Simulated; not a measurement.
# InGaN2 (P3m1): reference runs

Aim: a first look at InGaN2 with PBE, on the cell as given and on a disturbed one.

All numbers are computed with an electronic-structure code; they aren't measurements. Logs are shortened: lines on timing, memory, paths and dates and some standing lists are left out, and cuts for length are marked.

**1. The structure**

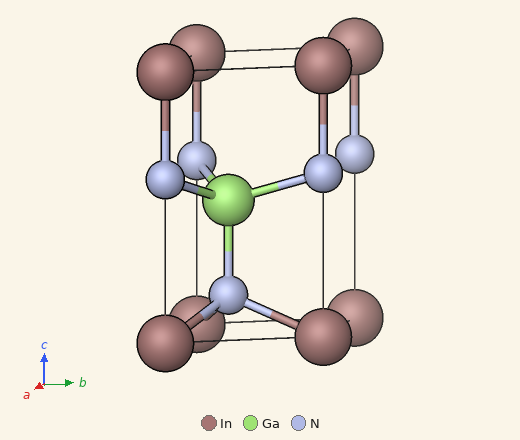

The structure, seen slightly off an axis (indium brown, gallium green, nitrogen light blue).

The cell comes from a database or a generator and needn't be the stable form of this composition.

**2. Single point, PBE**

input.yaml

```yaml
crystal:
  lattice:
    - [3.3992882054, 0.0, 0.0]
    - [-1.6996441027, 2.9438699407, 0.0]
    - [0.0, 0.0, 5.551613]
  atoms:
    - { symbol: In, position: [0.0, 0.0, 0.998402] }
    - { symbol: Ga, position: [0.6666666667, 0.3333333333, 0.495356] }
    - { symbol: "N", position: [0.0, 0.0, 0.602224] }
    - { symbol: "N", position: [0.6666666667, 0.3333333333, 0.145617] }
hamiltonian:
  xc: pbe
  pseudopotentials: { kind: paw }
kpoints:
  mp_grid: { grid: [9, 9, 5] }
scf:
  occupations: { method: fermi_dirac, width: 0.05 }
output:
  forces: true
  stress: true
  eigenvalues: true
  write_density: true
  write_potential: true
  elf: true
  volumetric_format: npy
```

Potentials or basis: built-in PAW.

The run is started by

```sh
$ dft run input.yaml --threads 2 --pin off --max-ram 5120MiB --backend cpu --events-out ev --progress --plain --runs-dir out
```

Log:

```text
Warning: RAYON_NUM_THREADS=2 ignored (pool sized by the plan → 2); use --threads N
Engine: dft, x86_64-unknown-linux-gnu
Pseudopotentials: kind: paw
Pseudopotential: In, paw, valence charge 13, recommended cutoff 420 eV (normal), In.paw
Pseudopotential: Ga, paw, valence charge 13, recommended cutoff 420 eV (normal), Ga.paw
Pseudopotential: N, paw, valence charge 5, recommended cutoff 420 eV (normal), N.paw
Functional definition: PBE
  parameter kappa = 0.804
  parameter beta = 0.06672455060314922
  exchange = pbe_x(kappa = kappa, mu = beta*pi^2/3)
  correlation = pbe_c(beta = beta)
Crystal: 4 atoms, lattice volume = 55.555 Å³
Basis set: ecut = 420 eV, 1099 PW (Γ), exchange–correlation on 48×48×80 points (8 copies of the dense FFT grid, shifted against one another)
Bands: 22, of which v1, the nominal top of the filled ones, is band 18 counted from 1 (17 counted from 0)
Symmetry: 6 space group operations
Space group: P3m1 (ITA 156), of the structure as read, at distance tolerance 3.8e-5 Å
k-points: 50 of 405 (time reversal used)
Non-local potential: In, projectors of the file, l = 0: 2, l = 1: 2, l = 2: 2, l = 3: 2
Non-local potential: Ga, projectors of the file, l = 0: 2, l = 1: 2, l = 2: 3, l = 3: 1
Non-local potential: N, projectors of the file, l = 0: 2, l = 1: 2, l = 2: 1
PAW form: soft (Blöchl's): semilocal exchange-correlation on the pseudo side does not see the compensation charge
PAW one-centre angular grid: In, 590 points (default); XC on 64 Gauss nodes
PAW one-centre angular grid: Ga, 590 points (default); XC on 64 Gauss nodes
PAW one-centre angular grid: N, 110 points (default); XC on 64 Gauss nodes
Initial density: superposition of atomic densities (neutral atoms: chi_scale 0, normalization atom), corrected by the library's trained network
Initial wavefunctions: pseudopotential atomic-orbital guess
Functional: x = pbe(κ = 0.804, μ = 0.2195149727645171), c = pbe(β = 0.06672455060314922)
SCF iter   1: F=—  HF=-10149.239360 eV  |F-HF|=—  |Δ(HF+E_count)|=         —  Δρ=2.35e-3  dr2=3.61e-3  ethr=1.77e-3  ⟨swp⟩=6.0  Hψ=4813  notcnv=0
preconditioner: auto → Resta (q_TF=auto, 2.538 Å⁻¹)  ε∞=4.8  [insulator: Δε(μ)=0.230 eV  Ē_g=15.371 eV  σ=0.050 eV  W_gap=0.77  n_scr=22 (ndim 8)  ℏωp=29.9 eV  f_vac=0.013  D(μ)=0.03/eV (n_scr^D=0)  ε∞_Penn≈4.8]
SCF iter   2: F=—  HF=-10149.239182 eV  |F-HF|=—  |Δ(HF+E_count)|=   1.78e-4  Δρ=8.00e-4  dr2=3.45e-4  ethr=1.00e-5  ⟨swp⟩=2.1  Hψ=1826  notcnv=0
SCF iter   3: F=—  HF=-10149.239253 eV  |F-HF|=—  |Δ(HF+E_count)|=   7.12e-5  Δρ=4.10e-4  dr2=1.05e-4  ethr=9.59e-7  ⟨swp⟩=2.2  Hψ=1473  notcnv=0
SCF iter   4: F=—  HF=-10149.239305 eV  |F-HF|=—  |Δ(HF+E_count)|=   5.19e-5  Δρ=1.47e-4  dr2=1.85e-5  ethr=2.91e-7  ⟨swp⟩=3.0  Hψ=2001  notcnv=0
SCF iter   5: F=—  HF=-10149.239300 eV  |F-HF|=—  |Δ(HF+E_count)|=   4.83e-6  Δρ=6.07e-5  dr2=2.11e-6  ethr=5.14e-8  ⟨swp⟩=2.3  Hψ=1593  notcnv=0
SCF iter   6: F=-10149.239302 eV  HF=-10149.239302 eV  |F-HF|=7.39e-8  |Δ(HF+E_count)|=   1.83e-6  Δρ=1.31e-5  dr2=7.20e-8  ethr=2.78e-10  ⟨swp⟩=6.7  Hψ=7614  notcnv=0
SCF 1 converged in 6 iterations: F = -10149.239302 eV  dr2 = 7.20e-8
SCF converged after 6 iterations
Free energy (F): -10149.239302 eV
Harris-Foulkes:  -10149.239302 eV  (|F-HF|=7.39e-8)
Internal energy: -10149.238956 eV  (E = F + TS)
E sigma→0 (E₀):  -10149.239129 eV
Entropy (-TS):   -0.000346 eV (-0.087 meV/atom)
Fermi energy:    9.393271 eV
--- Per-component energies (eV) ---
  E_band       = -23.203647
  E_kinetic    = 618.010532
  E_local      = -3303.515306  (includes V_loc(G=0)·N_el)
  E_nonlocal   = 889.419160
  E_hartree    = 1422.687179
  E_xc         = -402.098021
  E_vxc        = -307.292604  (∫ρ·V_xc dr)
  E_paw        = -6405.830018  (= ΣΔE_a)
  E_vpaw       = -765.204049  (= ΣTr[D̂ρ^β])
  E_aug_tail   = 0.000094  (compensation charges beyond the density's cutoff)
  E_ewald      = -2967.912576
  E_smearing   = -0.000346  (= −TS)
  E_closure    = -0.000000  (closes the sum)
  Σ components = -10149.239302   (vs F -10149.239302, Δ=0.00e0)
--- Forces (eV/Å), atoms counted from 1 ---
  atom   1  In     0.00000000     0.00000000    -0.04292425
  atom   2  Ga    -0.00000000    -0.00000000     0.05949165
  atom   3  N      0.00000000     0.00000000     0.03505323
  atom   4  N      0.00000000     0.00000000    -0.05150665
  max |Σ_I F_I| component: 1.14e-4 eV/Å
--- Stress (GPa, compression-positive) ---
       -0.187055       0.000000      -0.000000
        0.000000      -0.187055       0.000000
       -0.000000       0.000000       0.356392
  P = ⅓ Tr σ = -0.0059 GPa (-0.059 kbar)
--- Band table (eV; the first three rows and the last of 50) ---
  k-point 0: bands = ["-5.8544", "-5.6153", "-4.4414", "-4.4414", "-4.3700", "-4.3008", "-4.3008", "-4.1163", "-4.1163", "-3.7574", "-3.7574", "-2.4570", "2.8809", "8.0960", "8.0960", "8.9498", "9.2360", "9.2360", "9.4702", "12.4036", "16.6383", "18.1675"]
  k-point 1: bands = ["-5.8184", "-5.5887", "-4.4418", "-4.4418", "-4.3045", "-4.3045", "-4.2981", "-4.1115", "-4.1115", "-3.7586", "-3.7586", "-2.7881", "3.4291", "7.7685", "8.1638", "8.1638", "9.1609", "9.1609", "10.5371", "12.4131", "16.3596", "18.1781"]
  k-point 2: bands = ["-5.7675", "-5.5360", "-4.4421", "-4.4421", "-4.3107", "-4.3107", "-4.1036", "-4.1036", "-4.0365", "-3.7607", "-3.7607", "-3.4248", "4.6869", "6.2981", "8.3036", "8.3036", "9.0108", "9.0108", "11.5296", "12.3688", "15.8195", "17.8371"]
  k-point 49: bands = ["-5.8026", "-5.3891", "-4.3729", "-4.3366", "-4.3323", "-4.2933", "-3.9955", "-3.9337", "-3.8503", "-3.8131", "-2.4275", "-1.6685", "3.3904", "4.0895", "5.2362", "6.0745", "7.4289", "7.9528", "14.5272", "14.7220", "14.9516", "16.1929"]
```

Run time: 2.6 s. Hardware: 2 threads of AMD EPYC 7B13 (Zen 3), shared host; peak memory 0.46 GiB.

Results:

| Item | Value |
| --- | --- |
| Free energy | -10149.2393 eV |
| Pressure | 0.0 GPa |
| Largest force | 0.059 eV/Å |
| Band gap on the k mesh | 0.23 eV, direct |

Forces in eV/Å, atoms in the order of the input:
```
In   0.000  0.000 -0.043
Ga   0.000  0.000  0.059
N    0.000  0.000  0.035
N    0.000  0.000 -0.052
```

Stress tensor (GPa, compression positive):
```
-0.19  0.00  0.00
 0.00 -0.19  0.00
 0.00  0.00  0.36
```

Levels at points of the mesh, in eV from the valence-band top:
| k point | band 15 | band 16 | band 17 | band 18 | band 19 | band 20 | band 21 | band 22 |
| --- | --- | --- | --- | --- | --- | --- | --- | --- |
| (0.00, 0.00, 0.00) | -1.14 | -0.29 | 0.00 | 0.00 | 0.23 | 3.17 | 7.40 | 8.93 |

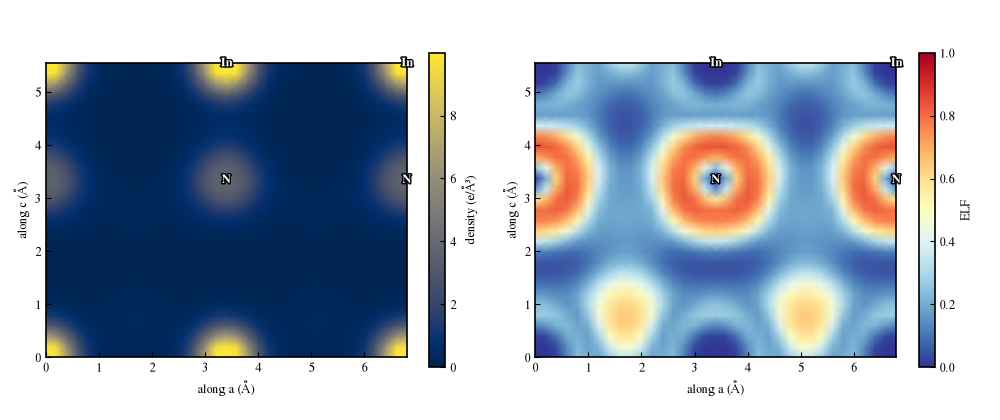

Density (left) and ELF (right) in the ac plane at y = 0.000 (fractional), which holds In and N. Only atoms in the plane are labelled; the density scale stops at 10.00 e/Å³. Both are smooth PAW fields of the valence electrons: close to the nuclei they are not physical.

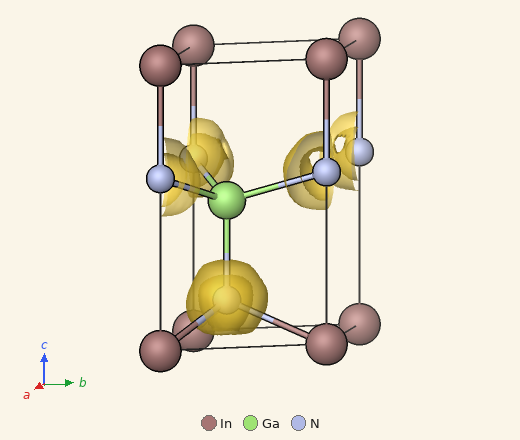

Surface of ELF = 0.78, just under the lower of the main maxima, in one cell; it is cut at the cell's faces.

Maxima of ELF: 0.85 on the N–Ga line, 0.7 Å from N; 0.84 in the shell around N, 0.6 Å from N.

Caveat: odd divisions of the mesh miss points on the zone boundary, where band edges often lie, so the gap on the mesh can be too wide; the pressure holds a Pulay correction of +0.4 GPa for the finite cutoff; spin-orbit coupling is left out, which moves the levels of the heavy elements. Expect the measured gap to be larger: semilocal functionals such as PBE lack the derivative discontinuity.

**3. Single point, PBE (atoms moved at random, drawn with an rms of 0.05 Å)**

input.yaml

```yaml
crystal:
  lattice:
    - [3.3992882054, 0.0, 0.0]
    - [-1.6996441027, 2.9438699407, 0.0]
    - [0.0, 0.0, 5.551613]
  atoms:
    - { symbol: In, position: [-0.008405, -0.003009, 0.995534] }
    - { symbol: Ga, position: [0.666117, 0.315753, 0.491208] }
    - { symbol: "N", position: [0.01377, 0.011188, 0.599576] }
    - { symbol: "N", position: [0.670983, 0.339961, 0.14601] }
hamiltonian:
  xc: pbe
  pseudopotentials: { kind: paw }
kpoints:
  mp_grid: { grid: [9, 9, 5] }
scf:
  occupations: { method: fermi_dirac, width: 0.05 }
output:
  forces: true
  stress: true
  eigenvalues: true
  write_density: true
  write_potential: true
  elf: true
  volumetric_format: npy
```

Potentials or basis: built-in PAW.

The run is started by

```sh
$ dft run input.yaml --threads 2 --pin off --max-ram 5120MiB --backend cpu --events-out ev --progress --plain --runs-dir out
```

It took 9.4 s on 2 threads of AMD EPYC 7B13 (Zen 3), shared host; peak memory 0.6 GiB.

It converged, with:

```
Free energy            : -10149.2002 eV
Pressure               : 0.3 GPa
Largest force          : 0.630 eV/Å
Band gap on the k mesh : 0.22 eV, direct
```

Forces on the atoms (eV/Å):
```
In   0.296  0.299 -0.035
Ga  -0.038  0.550  0.306
N   -0.042 -0.507  0.128
N   -0.217 -0.342 -0.398
```

Stress tensor (GPa, compression positive):
```
-0.71 -0.67 -0.62
-0.67  0.17 -1.03
-0.62 -1.03  1.35
```

Levels at points of the mesh, in eV from the valence-band top:
```
           k point  band 15  band 16  band 17  band 18  band 19  band 20  band 21  band 22
(0.00, 0.00, 0.00)    -1.00    -0.34    -0.04     0.00     0.22     3.18     7.34     8.70
```

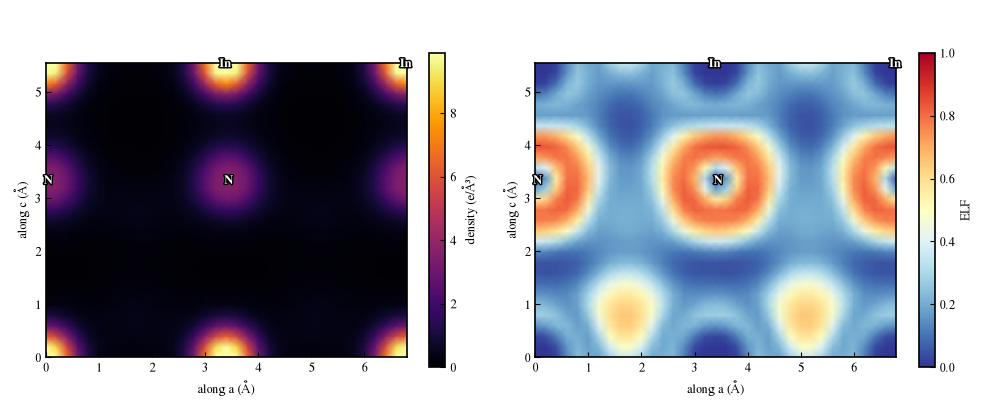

Density (left) and ELF (right) in the ac plane at y = 0.011 (fractional), which holds In and N. Only atoms in the plane are labelled; the density scale stops at 9.90 e/Å³. Both are smooth PAW fields of the valence electrons: close to the nuclei they are not physical.

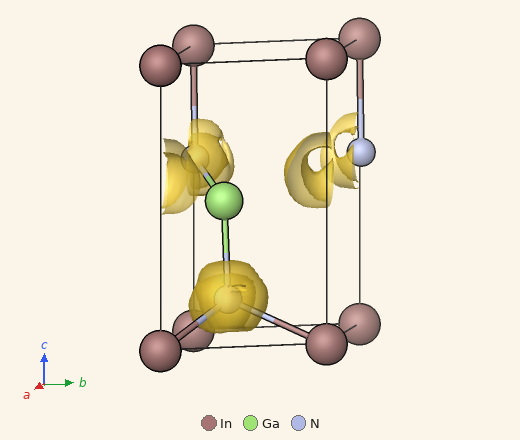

Surface of ELF = 0.79, just under the lower of the main maxima, in one cell; it is cut at the cell's faces.

ELF peaks at 0.86 on the N–Ga line, 0.7 Å from N; 0.85 in the shell around N, 0.7 Å from N.

Caveat: odd divisions of the mesh miss points on the zone boundary, where band edges often lie, so the gap on the mesh can be too wide; the pressure holds a Pulay correction of +0.4 GPa for the finite cutoff; spin-orbit coupling is left out, which moves the levels of the heavy elements.
